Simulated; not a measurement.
Cell and atoms:

Space group P4/nmm:1 (No. 129). a = 3.122 Å, b = 3.122 Å, c = 16.740 Å, α = 90.00°, β = 90.00°, γ = 90.00°
```
atom  site  symmetry       x       y       z
  Al    2c       4mm  0.5000  0.0000  0.2019
  Al    2c       4mm  0.0000  0.5000  0.9586
  Al    2c       4mm  0.5000  0.0000  0.7064
  Al    2c       4mm  0.0000  0.5000  0.4541
  Ru    2c       4mm  0.5000  0.0000  0.3739
  Ru    2c       4mm  0.0000  0.5000  0.1216
```

Q: Before looking at a picture, describe the arrangement of atoms.

A: The solid is Al2Ru. The space group is P4/nmm (No. 129); the lattice is primitive tetragonal. Content of the cell: 8 Al, 4 Ru (Z = 4). Neighbours within bonding distance: Al 10 and Ru 10. Some metal-metal contacts may not be counted.

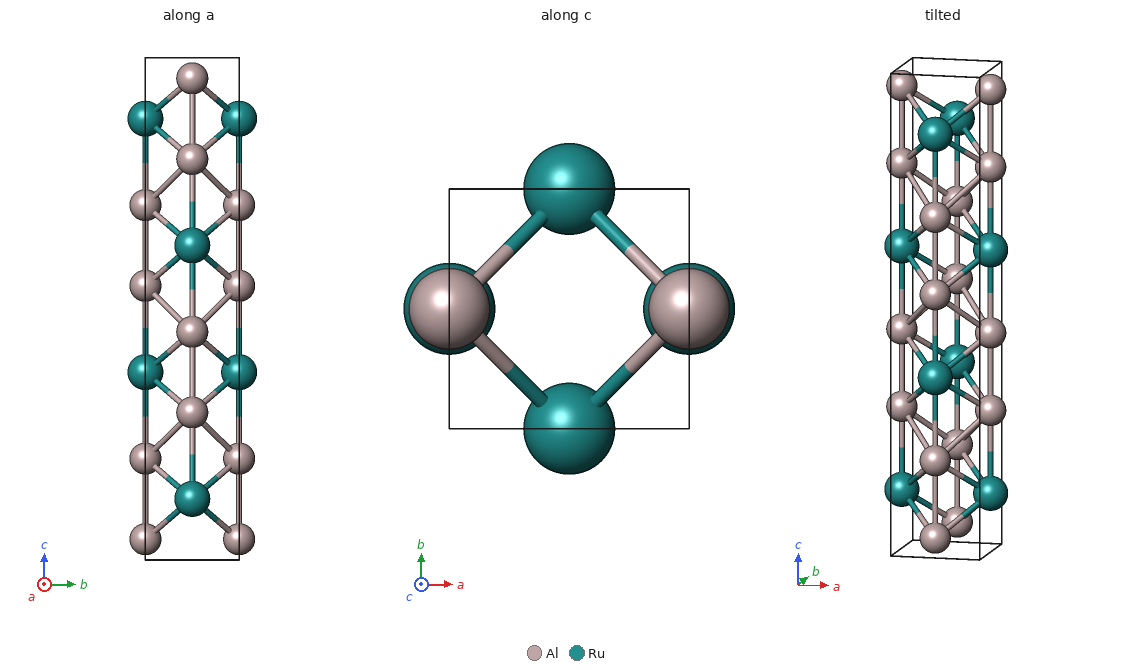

The crystal in a ball-and-stick representation, seen along the a axis, along the c axis and slightly off an axis. The lines enclose the conventional unit cell; boundary atoms appear with their images. Colours: aluminium light grey, ruthenium teal.

Starting structure: a structure listed in the Materials Project. The crystal was then opened or pressed together across a cut. An electronic-structure calculation with the program was run on it.

At this level of theory the run's own cell isn't at rest (forces up to 0.7 eV/Å), so its distances can differ from those at equilibrium, the more so the softer the solid.

Cost: the r2SCAN single point behind this (12 atoms in its input) took 38 s (wall time) on 2 threads of virtual AMD Turin (Zen 5), with a peak memory of 1.1 GiB. Launch command: `dft run input.yaml --threads 2 --pin off --max-ram 5120MiB --backend cpu --events-out ev --progress --plain --runs-dir out`. The host was shared, so the time is rough. The program was a development build.
